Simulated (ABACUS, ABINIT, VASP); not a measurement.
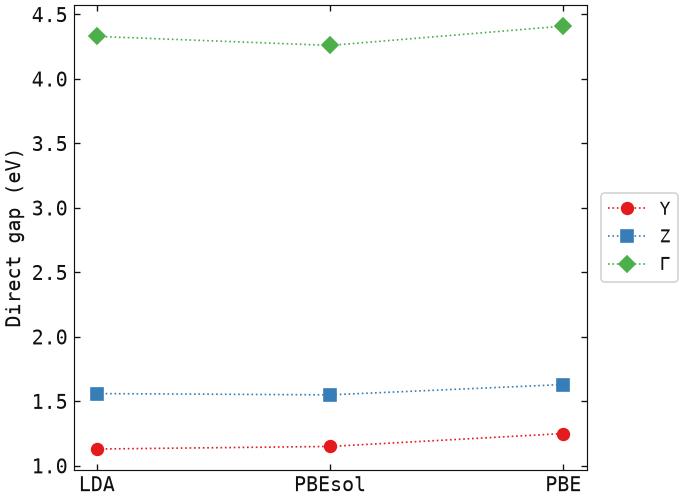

Direct gap at each named k point, by several methods on one cell of SnS, space group Cmcm (No. 63), 4 atoms in the primitive cell; a = 6.10 Å, b = 6.10 Å, c = 4.18 Å, α = 90.00°, β = 90.00°, γ = 140.27°. All runs are without spin-orbit coupling and carry no moments. In reduced coordinates of the cell that was run, Y is (−0.5, 0.5, 0) and Z is (0, 0, 0.5). The smallest gap is indirect or lies off these points.

```csv
method,program,Y (eV),Z (eV),Γ (eV)
LDA,ABACUS,1.13,1.56,4.33
PBEsol,ABACUS,1.15,1.55,4.26
PBE,ABINIT,1.25,1.63,4.41
```

Q: What does G0W0@LDA give? It was run as: LDA, VASP PAW LDA potentials, release 64 (Sn_d_GW, S_GW), 4×4×4 k mesh, 500 eV cutoff, Gaussian smearing of 0.01 eV (VASP), G0W0 with GW iterations 1, cutoff of the response function 120 eV, frequency points 50 and empty bands 296.

A: It starts from LDA, whose row gives 1.13 eV at Y in another program. G0W0@LDA gives 1.65 eV at Y, 1.99 eV at Z and 4.73 eV at Γ, which is +0.52 eV from LDA at Y.

Q: How do the methods rank at Y?

A: From low to high: LDA 1.13, PBEsol 1.15, PBE 1.25, G0W0@LDA 1.65 eV. Too close to rank are LDA against PBEsol (different potentials and cutoffs).

Settings. LDA: PseudoDojo NC SR 0.4.1 LDA stringent, 6×6×6 k mesh, 1401 eV cutoff, Fermi-Dirac smearing of 0.05 eV (ABACUS). PBEsol: SG15 ONCV 1.2 PBE, 6×6×6 k mesh, 993 eV cutoff, Fermi-Dirac smearing of 0.05 eV (ABACUS 3.10.1). PBE: JTH PAW PBE v2.0, 6×6×6 k mesh, 544 eV cutoff, Fermi-Dirac smearing of 0.05 eV (ABINIT 10.8.3 (patched build)).

These are four of the 8 methods that were run on this cell. The runs come from different programs and meshes, which adds differences of its own. The cell was measured hot, at 905 K. Spin-orbit coupling is left out, which matters for Sn. Measurements of this composition are mostly on another form, of space group No. 62. LDA, GGA and most meta-GGA functionals understate gaps. PBEsol: the potentials were made for another functional. G0W0@LDA: bands, screening cutoff and mesh are small and nothing is extrapolated, so the quasiparticle values aren't converged. Over all k points computed the smallest gap is 0.58 eV in LDA, 0.57 eV in PBEsol, 0.66 eV in PBE and 1.19 eV in G0W0@LDA. The GW values are at finite bands, cutoffs and mesh, short of the basis limit.

Wall times with 4 atoms in the input: PBE single point in ABINIT, 2.5 min on one thread. The hosts were shared with other jobs.
